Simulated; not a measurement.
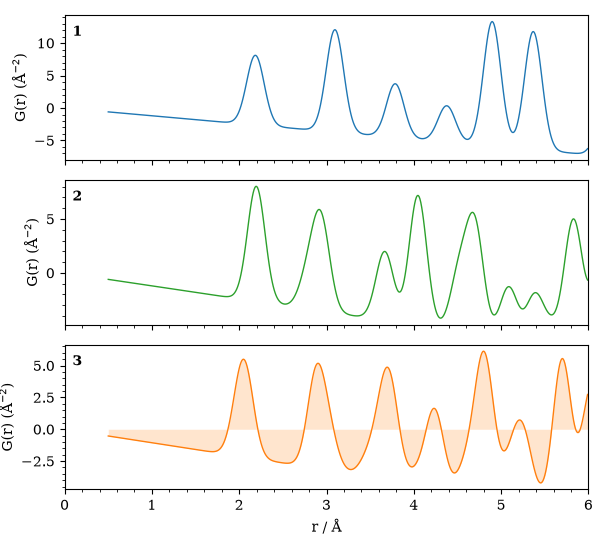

Each curve is a calculated neutron PDF: distances of the static structure, each pair weighted by the product of the tabulated coherent neutron scattering lengths (natural isotope mix where the element has one), broadened by Gaussians with σ = 0.10 Å. No termination ripples are included.

Candidate structures:

A. 
```cif
data_structure
_symmetry_space_group_name_H-M 'P-6m2'
_symmetry_Int_Tables_number 187
_cell_length_a 2.9400
_cell_length_b 2.9400
_cell_length_c 2.7900
_cell_angle_alpha 90.000
_cell_angle_beta 90.000
_cell_angle_gamma 120.000
_cell_volume 20.88
loop_
_atom_site_label
_atom_site_type_symbol
_atom_site_symmetry_multiplicity
_atom_site_Wyckoff_symbol
_atom_site_fract_x
_atom_site_fract_y
_atom_site_fract_z
_atom_site_occupancy
Nb1 Nb 1 b 0.00000 0.00000 0.50000 1
N1 N 1 e 0.66667 0.33333 0.00000 1
```

B. 
```cif
data_structure
_symmetry_space_group_name_H-M 'P 1'
_symmetry_Int_Tables_number 1
_cell_length_a 4.8463
_cell_length_b 4.8463
_cell_length_c 3.0315
_cell_angle_alpha 90.000
_cell_angle_beta 90.000
_cell_angle_gamma 90.000
_cell_volume 71.20
loop_
_atom_site_label
_atom_site_type_symbol
_atom_site_fract_x
_atom_site_fract_y
_atom_site_fract_z
_atom_site_occupancy
Nb1 Nb 0.00000 0.00000 0.00000 1
Nb2 Nb 0.50000 0.50000 0.50000 1
O1 O 0.29240 0.29240 0.00000 1
O2 O 0.20760 0.79240 0.50000 1
O3 O 0.70760 0.70760 0.00000 1
O4 O 0.79240 0.20760 0.50000 1
```

C. 
```cif
data_structure
_symmetry_space_group_name_H-M 'Fm-3m'
_symmetry_Int_Tables_number 225
_cell_length_a 4.3820
_cell_length_b 4.3820
_cell_length_c 4.3820
_cell_angle_alpha 90.000
_cell_angle_beta 90.000
_cell_angle_gamma 90.000
_cell_volume 84.14
loop_
_atom_site_label
_atom_site_type_symbol
_atom_site_symmetry_multiplicity
_atom_site_Wyckoff_symbol
_atom_site_fract_x
_atom_site_fract_y
_atom_site_fract_z
_atom_site_occupancy
Nb1 Nb 4 b 0.50000 0.00000 0.00000 1
N1 N 4 a 0.00000 0.00000 0.00000 1
```

All cells are input geometries of electronic-structure calculations (not necessarily at equilibrium).

Which PDF belongs to which candidate?

curve 1 is C (NbN, first clear peaks at 2.19 Å (Nb–N) and 3.10 Å (N–N, Nb–Nb)); curve 2 is A (NbN, first clear peaks at 2.20 Å (Nb–N) and 2.92 Å (N–N, Nb–Nb)); curve 3 is B (NbO2, first clear peaks at 2.05 Å (Nb–O) and 2.90 Å (O–O)).

Time and hardware: 3 timed runs behind this (inputs of 2 to 6 atoms) needed 0.8 to 9.2 s of wall time each, on 2 threads (processor not recorded). The program was a development build.
